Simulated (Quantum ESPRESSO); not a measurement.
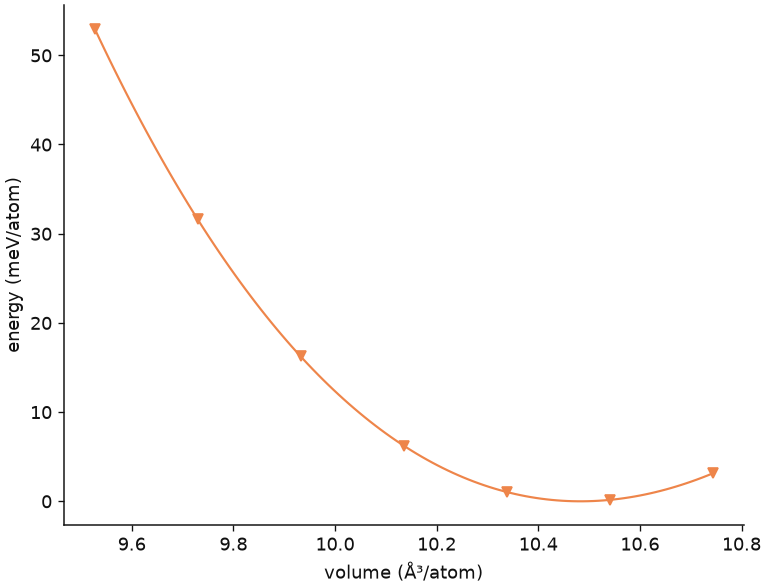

The plot gives the computed energy against volume for CuO, space group C2/c (No. 15).

Structure:
```cif
data_structure
_symmetry_space_group_name_H-M 'P 1'
_symmetry_Int_Tables_number 1
_cell_length_a 2.9005
_cell_length_b 2.9005
_cell_length_c 5.1288
_cell_angle_alpha 97.690
_cell_angle_beta 97.690
_cell_angle_gamma 72.315
_cell_volume 40.54
loop_
_atom_site_label
_atom_site_type_symbol
_atom_site_fract_x
_atom_site_fract_y
_atom_site_fract_z
_atom_site_occupancy
Cu1 Cu 0.50000 0.00000 0.50000 1
Cu2 Cu 0.00000 0.50000 0.00000 1
O1 O 0.41840 0.58160 0.75000 1
O2 O 0.58160 0.41840 0.25000 1
```

Calculation (Quantum ESPRESSO 7.5): plane-wave DFT, no spin polarisation; energies at scaled volumes of the given cell, shape and fractions fixed, counted from the fit's minimum, third-order Birch-Murnaghan fit. Level: PBE.

```tsv
setting	value
k mesh	10×10×5
occupations	Fermi–Dirac
smearing width	0.05 eV
potentials	SSSP 1.3 efficiency PBE
wave cutoff	748.3 eV
density cutoff	5987 eV
```

From this curve and the settings, what does the calculation give for the pressure at the same points?

The pressure falls from 18.91 GPa at volume 9.53 Å³/atom to −4.22 GPa at 10.74 Å³/atom, and changes sign near 10.46 Å³/atom.

```tsv
volume (Å³/atom)	pressure (GPa)
9.53	18.91
9.73	13.91
9.93	9.44
10.13	5.44
10.34	1.86
10.54	-1.35
10.74	-4.22
```

Caveats: the atomic fractions, and in a volume scan the shape, are frozen while scaling, which makes layered, chain and framework solids too stiff.

Time and hardware: the PBE equation of state behind this (4 atoms in its input) took 6.8 min on 2 MPI ranks of Arm Neoverse V1. Command: `OMP_NUM_THREADS=1 mpirun -n 2 pw.x -nk 2 -in pw.in > pw.out`. The host was shared with other jobs.
